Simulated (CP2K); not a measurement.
# Energy of SiTe₂ along an even scaling of the cell

System: SiTe₂ (P-3m1, 3 atoms in the cell).
Method: Kohn-Sham DFT of a periodic cell, PBEsol, GTH-PBE with UZH-TZVP basis, no spin polarisation (CP2K 2026.2).

The 6 runs differ only in the geometry, by an even scaling of the cell at fixed fractional positions. The structure derives from a Materials Project entry.

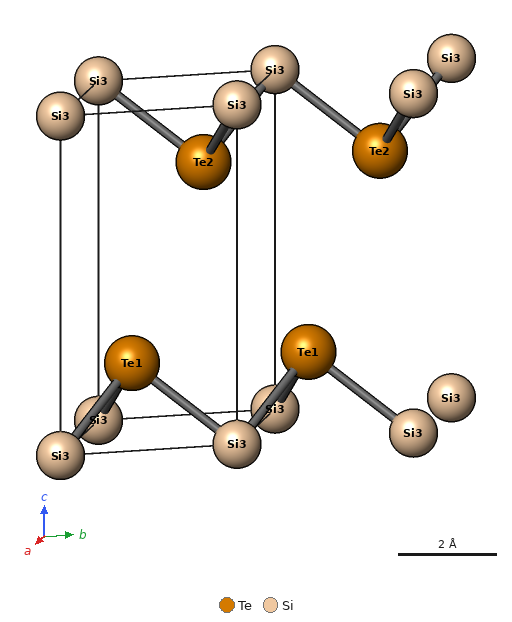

Figure 1. The structure of run 4 (ball-and-stick view of the cell of the calculation, repeated 1 × 2 × 1, seen slightly off an axis; atoms are numbered from 1 in the order of the input). An atom can appear more than once, as a periodic image.

**Input of run 4**
```
&GLOBAL
  PROJECT site2_eos
  RUN_TYPE ENERGY_FORCE
  PRINT_LEVEL LOW
&END GLOBAL
&FORCE_EVAL
  METHOD QS
  STRESS_TENSOR ANALYTICAL
  &DFT
    BASIS_SET_FILE_NAME BASIS_MOLOPT_UZH
    POTENTIAL_FILE_NAME POTENTIAL_UZH
    WFN_RESTART_FILE_NAME previous-RESTART.kp
    &MGRID
      CUTOFF 450
      REL_CUTOFF 60
      NGRIDS 5
    &END MGRID
    &QS
      METHOD GPW
      EPS_DEFAULT 1.0E-10
    &END QS
    &KPOINTS
      SCHEME MONKHORST-PACK 8 8 4
      GAMMA_CENTERED T
      SYMMETRY T
      SYMMETRY_BACKEND SPGLIB
    &END KPOINTS
    &SCF
      SCF_GUESS RESTART
      EPS_SCF 1.0E-6
      MAX_SCF 100
      ADDED_MOS 12
      CHOLESKY OFF
      EPS_EIGVAL 1.0E-7
      &DIAGONALIZATION ON
        ALGORITHM STANDARD
      &END DIAGONALIZATION
      &MIXING ON
        METHOD BROYDEN_MIXING
        ALPHA 0.4
        BETA 1.5
        NBUFFER 8
      &END MIXING
      &SMEAR ON
        METHOD FERMI_DIRAC
        ELECTRONIC_TEMPERATURE [K] 580.226
      &END SMEAR
    &END SCF
    &XC
      &XC_FUNCTIONAL
        &GGA_X_PBE_SOL
        &END GGA_X_PBE_SOL
        &GGA_C_PBE_SOL
        &END GGA_C_PBE_SOL
      &END XC_FUNCTIONAL
    &END XC
    &PRINT
      &KPOINTS ON
      &END KPOINTS
      &MULLIKEN ON
      &END MULLIKEN
      &MO ON
        ENERGIES T
        OCCUPATION_NUMBERS T
        &EACH
          QS_SCF 0
        &END EACH
        ADD_LAST NUMERIC
      &END MO
    &END PRINT
  &END DFT
  &SUBSYS
    &CELL
      A 3.8256397838 0.0000000000 0.0000000000
      B -1.9128198918 3.3131012384 0.0000000000
      C 0.0000000000 0.0000000000 7.1259691332
      PERIODIC XYZ
    &END CELL
    &COORD
      Te  1.9128198921 1.1043670794 1.6146847474
      Te  -0.0000000001 2.2087341590 5.5112843858
      Si  0.0000000000 0.0000000000 0.0000000000
    &END COORD
    &KIND Te
      BASIS_SET TZVP-MOLOPT-PBE-GTH-q6
      POTENTIAL GTH-PBE-q6
    &END KIND
    &KIND Si
      BASIS_SET TZVP-MOLOPT-PBE-GTH-q4
      POTENTIAL GTH-PBE-q4
    &END KIND
    &PRINT
      &ATOMIC_COORDINATES ON
      &END ATOMIC_COORDINATES
      &CELL ON
      &END CELL
    &END PRINT
  &END SUBSYS
  &PRINT
    &FORCES ON
    &END FORCES
    &STRESS_TENSOR ON
    &END STRESS_TENSOR
  &END PRINT
&END FORCE_EVAL
```

Command:
```bash
OMP_NUM_THREADS=1 cp2k.psmp -i site2_eos.inp -o site2_eos.out
```

Lattice vectors (Å) and fractional positions of run 4:
```
   3.825640    0.000000    0.000000
  -1.912820    3.313101    0.000000
   0.000000    0.000000    7.125969
Te  0.666667  0.333333  0.226592
Te  0.333333  0.666667  0.773408
Si  0.000000  0.000000  0.000000
```

Run 5 differs from it as follows:
```diff
-      A 3.8256397838 0.0000000000 0.0000000000
-      B -1.9128198918 3.3131012384 0.0000000000
-      C 0.0000000000 0.0000000000 7.1259691332
+      A 3.8504822966 0.0000000000 0.0000000000
+      B -1.9252411483 3.3346154857 0.0000000000
+      C 0.0000000000 0.0000000000 7.1722429566
-      Te  1.9128198921 1.1043670794 1.6146847474
-      Te  -0.0000000001 2.2087341590 5.5112843858
+      Te  1.9252411485 1.1115384951 1.6251700071
+      Te  -0.0000000002 2.2230769906 5.5470729495
```

**Results, with one run withheld**

| run | volume per atom (Å³) | free energy per atom, from the lowest run given (meV) | pressure (GPa) |
| --- | --- | --- | --- |
| 1 | 27.745 | 22.37 | 4.24 |
| 2 | 28.336 | 9.53 | 2.76 |
| 3 | 28.926 | 1.88 | 1.43 |
| 4 | 30.107 | 0.00 | −0.83 |
| 5 | 30.697 | ? | ? |
| 6 | 31.287 | 13.05 | −2.64 |

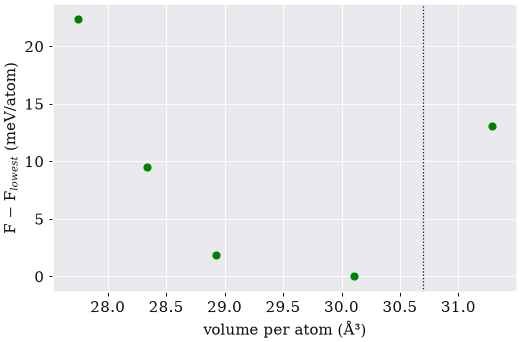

Figure 2. Free energy per atom of the runs given; the dotted line marks run 5.

What should run 5 give?

A cubic polynomial in V^(−2/3) (the Birch–Murnaghan form), fitted to the 5 runs given, misses them by under 0.01 meV per atom. With x = V^(−2/3) − 0.10537 Å⁻², it reads F = −0.25213 + 2034.2 x + 1.062e+06 x² + 2.4546e+06 x³ (meV per atom). At run 5 it gives 4.86 meV per atom, and the run itself gives 4.86. The slope of the fit gives a pressure −dF/dV of −1.79 GPa there, and the run prints −1.79 GPa. The fit has its minimum at 29.641 Å³ per atom, where V d²F/dV² gives 55.3 GPa. Cell shape and fractional positions are held, so this is the stiffness under even scaling; the relaxed bulk modulus wasn't computed and can be far lower in a crystal of layers, chains or molecules like this one.

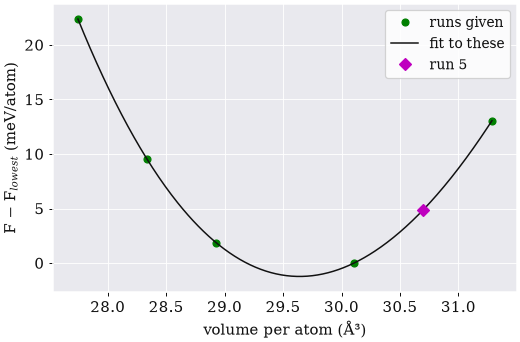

Figure 3. The fit and the withheld run.

**Some lines of the output (run 5)**
```
[...]
 CELL| Volume [angstrom^3]:                                            92.090724
 CELL_REF| Volume [angstrom^3]:                                        92.090724
                        Smear method:                                FERMI_DIRAC
  Step     Update method      Time    Convergence         Total energy    Change
  Fermi energy:                                                 0.14666032424276
  Total energy:                                               -20.21505414474977
  Total energy (extrapolated to T->0):                        -20.21483528903270
 MO| E(Fermi):            0.146660 a.u.          3.990830 eV
```

Timing: 6 timed runs behind this (PBEsol single point; inputs of 3 atoms) needed 11 to 12 s of wall time each (median 11 s), on one thread of Arm Neoverse V2. The hosts were shared with other jobs.
